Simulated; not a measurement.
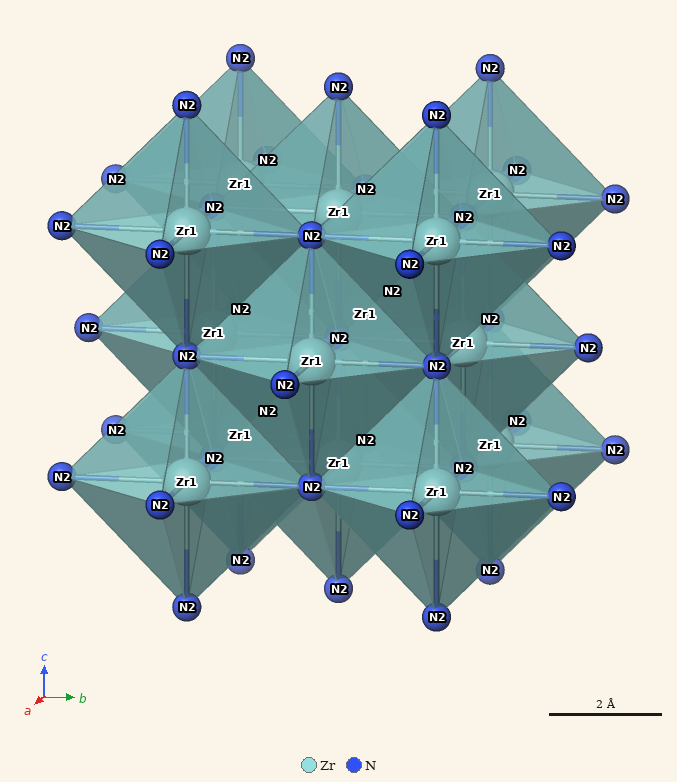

Fig. 1: The structure as given in the input (polyhedral view of the cell 4 times as large as that of the calculation, set on its symmetry axes, seen slightly off an axis; polyhedra are completed across the faces of the cell; atoms are numbered from 1 in the order of the input). An atom can appear more than once, as a periodic image.

# What a change does: geometry relaxation on ZrN

System: ZrN (Fm-3m, 2 atoms in the cell).
Method of the first run: DFT LDA, scalar-relativistic, plane waves, PAW, PAW set soft_1, no spin polarisation.

The structure derives from an entry of the Crystallography Open Database. Text and figures count atoms from 1; the logs count them from 0 in places.

Input, the first run:
```yaml
crystal:
  lattice:
    - [0.0, 2.28423, 2.28423]
    - [2.28423, 0.0, 2.28423]
    - [2.28423, 2.28423, 0.0]
  atoms:
    - { symbol: Zr, position: [0.0, 0.0, 0.0] }
    - { symbol: "N", position: [0.5, 0.5, 0.5] }
basis:
  ecutwfc: 520.0
kpoints:
  mp_grid: { grid: [16, 16, 16] }
hamiltonian:
  xc: lda
  pseudopotentials: { kind: paw, paw: { folder: soft_1 } }
scf:
  occupations: { method: gaussian, width: 0.1 }
output:
  forces: true
  stress: true
  eigenvalues: true
relax:
  adjacent_minimum: "off"
  f_tol: 0.005
  max_steps: 80
  cell: { stress_tol: 0.05 }
```

Launched with:
```bash
dft run input.yaml --threads 2 --pin off --max-ram 4096MiB --backend cpu --events-out ev --progress --plain --runs-dir out
```

Hardware: 2 threads of Arm Neoverse N1, 98 GiB of memory available, shared host.

Output, shortened to warnings, some set-up lines, iterations and results (the first run):
```
Warning: [file] the record states the generating functional pbe (its physics header spells it `PBE`), which answers neither for hamiltonian.xc's functional nor for the lda family's — results may be inconsistent (PPs are generated against a specific XC)
Warning: [file] the record states the generating functional pbe (its physics header spells it `PBE`), which answers neither for hamiltonian.xc's functional nor for the lda family's — results may be inconsistent (PPs are generated against a specific XC)
Basis set: ecut = 520 eV, 645 PW (Γ)
Symmetry: 48 space group operations
k-points: 145 of 4096
Initial density: superposition of atomic densities (chi_scale 0.1, normalization cell, long waves kept (reshape's long-wave potential 0.00 eV rms))
[...]
SCF iter   1: F=—  HF=-4455.438615 eV  |F-HF|=—  |Δ(HF+E_count)|=         —  Δρ=3.99e-2  dr2=4.56e-1  ethr=3.10e-3  ⟨swp⟩=5.0  Hψ=9335  notcnv=0
SCF iter   2: F=—  HF=-4455.398033 eV  |F-HF|=—  |Δ(HF+E_count)|=   4.06e-2  Δρ=2.71e-2  dr2=2.23e-1  ethr=2.69e-3  ⟨swp⟩=1.0  Hψ=3045  notcnv=0
SCF iter   3: F=—  HF=-4455.348784 eV  |F-HF|=—  |Δ(HF+E_count)|=   4.92e-2  Δρ=1.41e-3  dr2=1.61e-4  ethr=1.31e-3  ⟨swp⟩=2.0  Hψ=2925  notcnv=0
SCF iter   4: F=—  HF=-4455.348986 eV  |F-HF|=—  |Δ(HF+E_count)|=   2.02e-4  Δρ=3.15e-4  dr2=2.67e-5  ethr=9.44e-7  ⟨swp⟩=2.0  Hψ=3489  notcnv=0  defer=2
SCF iter   5: F=—  HF=-4455.348983 eV  |F-HF|=—  |Δ(HF+E_count)|=   3.43e-6  Δρ=3.43e-5  dr2=7.63e-8  ethr=1.57e-7  ⟨swp⟩=2.4  Hψ=2700  notcnv=0  defer=13
[... 32 lines ...]
SCF iter   6: F=-4455.365331 eV  HF=-4455.365331 eV  |F-HF|=9.09e-13  |Δ(HF+E_count)|=  9.09e-13  Δρ=2.39e-8  dr2=1.22e-13  ethr=1.00e-12  ⟨swp⟩=1.0  Hψ=1885  notcnv=0
SCF iter   7: F=-4455.365331 eV  HF=-4455.365331 eV  |F-HF|=9.09e-13  |Δ(HF+E_count)|=  1.82e-12  Δρ=5.19e-9  dr2=4.02e-15  ethr=1.00e-12  ⟨swp⟩=1.0  Hψ=1885  notcnv=0
SCF iter   8: F=-4455.365331 eV  HF=-4455.365331 eV  |F-HF|=1.82e-12  |Δ(HF+E_count)|=    0.00e0  Δρ=2.15e-10  dr2=3.18e-18  ethr=1.00e-12  ⟨swp⟩=2.1  Hψ=5593  notcnv=0
SCF 5 converged in 8 iterations: F = -4455.365331 eV  dr2 = 3.18e-18
relax step   5: F+E_penalty+E_count = -4455.36533138 eV  Δ(F+E_penalty+E_count) = +2.132e-5 eV  max|allowed force component| = 4.372e-30 eV/Å  Δτ_max = 0.0000 Å  P = -0.007 …
basis re-selected at this cell: Δ(F+E_penalty+E_count) = +2.132e-5 eV, ΔP = +0.001 GPa vs the last step (what re-selecting the basis moved, of the pressure what is left beyond the Pulay correction that the steps carried, after the strain that the cell walked since its last selection, with what the …
SCF converged after 8 iterations
Free energy (F): -4455.365331 eV
Harris-Foulkes:  -4455.365331 eV  (|F-HF|=1.82e-12)
Internal energy: -4455.361627 eV  (E = F + TS)
E sigma→0 (E₀):  -4455.363479 eV
Entropy (-TS):   -0.003704 eV (-1.852 meV/atom)
Fermi energy:    18.053903 eV
--- Per-component energies (eV) ---
  E_band       = -17.884227
  E_kinetic    = 449.788622
  E_local      = -569.631517  (includes V_loc(G=0)·N_el)
  E_nonlocal   = 113.866146
  E_hartree    = 183.749295
  E_xc         = -215.308305
  E_vxc        = -261.221997  (∫ρ·V_xc dr)
  E_paw        = -2977.404401  (= ΣΔE_a)
  E_vpaw       = -118.184017  (= ΣTr[D̂ρ^β])
  E_aug_tail   = -0.000053  (compensation charges beyond the density's cutoff)
  E_ewald      = -1440.871857
  E_core_change = 0.450444  (= ΣΔE_core)
  E_smearing   = -0.003704  (= −TS)
  E_closure    = -0.000000  (closes the sum)
  Σ components = -4455.365331   (vs F -4455.365331, Δ=0.00e0)
--- Forces (eV/Å), atoms counted from 1 ---
  atom   1  Zr    -0.00000000     0.00000000     0.00000000
  atom   2  N      0.00000000    -0.00000000     0.00000000
  max |Σ_I F_I| component: 8.09e-30 eV/Å
--- Stress (GPa, compression-positive) ---
       -0.006842      -0.000000      -0.000000
       -0.000000      -0.006842       0.000000
       -0.000000       0.000000      -0.006842
  P = ⅓ Tr σ = -0.0068 GPa (-0.068 kbar)
--- Relaxed structure (4 steps of the walk, 4 accepted, 1 SCFs on fresh bases) ---
  F+E_penalty+E_count = -4455.36533138 eV   max|allowed force component| = 4.372e-30 eV/Å   (the final SCF, on the basis selected at the relaxed cell)
  cell:  # Å, volume = 23.1661 Å³
    - [1.006335976496879e-33, 2.2625984479788235, 2.2625984479788235]
    - [2.2625984479788235, 2.3629787802553296e-33, 2.2625984479788235]
    - [2.2625984479788235, 2.2625984479788235, 1.585934545238752e-33]
[...]
```

The input of the second run differs as follows (lines with − go, lines with + come):
```diff
-basis:
-  ecutwfc: 520.0
+  hubbard: { sites: [{ species: Zr, l: d, u_eff: 2.0 }], double_counting: fll }
```

How does the second run compare with the first run?

The total energies belong to different models, so their difference says nothing on which is more stable or more accurate. The volume per atom goes from 11.58 to 11.68 Å³. The SCF takes 33 iterations over all geometry steps against 32. On the same kind of shared host the second run took about 1.7 times as long.

Output, shortened to warnings, some set-up lines, iterations and results (the second run):
```
Warning: [file] the record states the generating functional pbe (its physics header spells it `PBE`), which answers neither for hamiltonian.xc's functional nor for the lda family's — results may be inconsistent (PPs are generated against a specific XC)
Warning: [file] the record states the generating functional pbe (its physics header spells it `PBE`), which answers neither for hamiltonian.xc's functional nor for the lda family's — results may be inconsistent (PPs are generated against a specific XC)
Basis set: ecut = 420 eV, 459 PW (Γ)
Symmetry: 48 space group operations
k-points: 145 of 4096
Initial density: superposition of atomic densities (chi_scale 0.1, normalization cell, long waves kept (reshape's long-wave potential 0.00 eV rms))
[...]
SCF iter   1: F=—  HF=-4453.432066 eV  |F-HF|=—  |Δ(HF+E_count)|=         —  Δρ=5.17e-2  dr2=8.55e-1  ethr=3.10e-3  ⟨swp⟩=5.0  Hψ=9344  notcnv=0
SCF iter   2: F=—  HF=-4453.294307 eV  |F-HF|=—  |Δ(HF+E_count)|=   1.38e-1  Δρ=2.63e-2  dr2=8.12e-2  ethr=3.10e-3  ⟨swp⟩=2.0  Hψ=3716  notcnv=0  defer=50
SCF iter   3: F=—  HF=-4453.303655 eV  |F-HF|=—  |Δ(HF+E_count)|=   9.35e-3  Δρ=8.77e-3  dr2=1.82e-2  ethr=4.78e-4  ⟨swp⟩=2.0  Hψ=2374  notcnv=0  defer=50
SCF iter   4: F=—  HF=-4453.303819 eV  |F-HF|=—  |Δ(HF+E_count)|=   1.64e-4  Δρ=1.07e-3  dr2=2.86e-4  ethr=1.07e-4  ⟨swp⟩=2.1  Hψ=2136  notcnv=0  defer=50
SCF iter   5: F=—  HF=-4453.303794 eV  |F-HF|=—  |Δ(HF+E_count)|=   2.53e-5  Δρ=2.34e-4  dr2=1.38e-5  ethr=1.68e-6  ⟨swp⟩=2.0  Hψ=2531  notcnv=0  defer=50
[... 37 lines ...]
SCF iter   3: F=—  HF=-4453.311596 eV  |F-HF|=—  |Δ(HF+E_count)|=  2.62e-10  Δρ=2.10e-6  dr2=8.62e-10  ethr=5.97e-12  ⟨swp⟩=2.0  Hψ=2526  notcnv=0
SCF iter   4: F=—  HF=-4453.311596 eV  |F-HF|=—  |Δ(HF+E_count)|=  1.22e-10  Δρ=3.49e-7  dr2=2.69e-11  ethr=5.07e-12  ⟨swp⟩=2.2  Hψ=2358  notcnv=0
SCF iter   5: F=-4453.311596 eV  HF=-4453.311596 eV  |F-HF|=7.28e-12  |Δ(HF+E_count)|=  3.64e-12  Δρ=1.71e-7  dr2=6.78e-12  ethr=1.00e-12  ⟨swp⟩=5.3  Hψ=6928  notcnv=0
SCF 7 converged in 5 iterations: F = -4453.311596 eV  dr2 = 6.78e-12
relax step   7: F+E_penalty+E_count = -4453.31159650 eV  Δ(F+E_penalty+E_count) = +3.926e-5 eV  max|allowed force component| = 6.048e-30 eV/Å  Δτ_max = 0.0000 Å  P = -0.001 …
basis re-selected at this cell: Δ(F+E_penalty+E_count) = +3.926e-5 eV, ΔP = -0.001 GPa vs the last step (what re-selecting the basis moved, of the pressure what is left beyond the Pulay correction that the steps carried, after the strain that the cell walked since its last selection, with what the …
SCF converged after 5 iterations
Free energy (F): -4453.311596 eV
Harris-Foulkes:  -4453.311596 eV  (|F-HF|=7.28e-12)
Internal energy: -4453.308043 eV  (E = F + TS)
E sigma→0 (E₀):  -4453.309820 eV
Entropy (-TS):   -0.003554 eV (-1.777 meV/atom)
Fermi energy:    18.206295 eV
--- Per-component energies (eV) ---
  E_band       = -19.508935
  E_kinetic    = 449.401668
  E_local      = -574.431818  (includes V_loc(G=0)·N_el)
  E_nonlocal   = 113.498758
  E_hartree    = 184.973455
  E_xc         = -215.216354
  E_vxc        = -261.097861  (∫ρ·V_xc dr)
  E_hubbard    = 2.036223  (on-site DFT+U / exact-exchange correction)
  E_vhub       = 1.224271  (the Hubbard potential's part of the band-sum identity)
  E_paw        = -2977.295898  (= ΣΔE_a)
  E_vpaw       = -118.051634  (= ΣTr[D̂ρ^β])
  E_aug_tail   = 0.000792  (compensation charges beyond the density's cutoff)
  E_ewald      = -1436.725313
  E_core_change = 0.450444  (= ΣΔE_core)
  E_smearing   = -0.003554  (= −TS)
  E_closure    = 0.000000  (closes the sum)
  Σ components = -4453.311596   (vs F -4453.311596, Δ=0.00e0)
--- Forces (eV/Å), atoms counted from 1 ---
  atom   1  Zr    -0.00000000    -0.00000000     0.00000000
  atom   2  N      0.00000000    -0.00000000     0.00000000
  max |Σ_I F_I| component: 9.99e-30 eV/Å
--- Stress (GPa, compression-positive) ---
       -0.000892      -0.000000      -0.000000
       -0.000000      -0.000892       0.000000
       -0.000000      -0.000000      -0.000892
  P = ⅓ Tr σ = -0.0009 GPa (-0.009 kbar)
Occupation matrices written to [file]
--- Relaxed structure (5 steps of the walk, 5 accepted, 2 SCFs on fresh bases) ---
  F+E_penalty+E_count = -4453.31159650 eV   max|allowed force component| = 6.048e-30 eV/Å   (the final SCF, on the basis selected at the relaxed cell)
  cell:  # Å, volume = 23.3672 Å³
    - [-2.1410513860743174e-33, 2.26912855102464, 2.26912855102464]
    - [2.26912855102464, 9.41648578643504e-34, 2.26912855102464]
    - [2.26912855102464, 2.26912855102464, -8.916901057567282e-34]
  atoms:
[...]
```

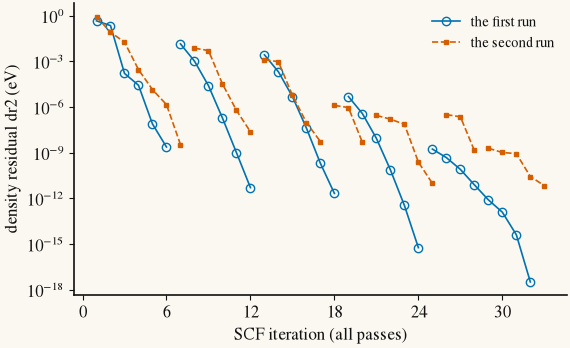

Fig. 2: Convergence of the two runs: density residual dr2 against the SCF iteration. A break in a curve parts two SCF passes. The first run takes 32 iterations in all, and the second run takes 33.

The two runs side by side:

| quantity | the first run | the second run |
| --- | --- | --- |
| outcome | converged | converged |
| free energy per atom (eV) | −2227.6827 | −2226.6558 |
| energy per atom, smearing taken to zero (eV) | −2227.6817 | −2226.6549 |
| gap on the mesh (eV) | 0.00 | 0.00 |
| pressure (GPa) | −0.01 | 0.00 |
| volume per atom (Å³) | 11.58 | 11.68 |
| largest force (eV/Å) | 0.000 | 0.000 |
| SCF iterations | 32 | 33 |
| irreducible k-points | 145 | 145 |
| wall time (shared host) | 15 s | 27 s |

For both runs: Warnings: the PAW datasets were made with another functional. The cell holds an odd number of electrons but the run has no spin polarisation.
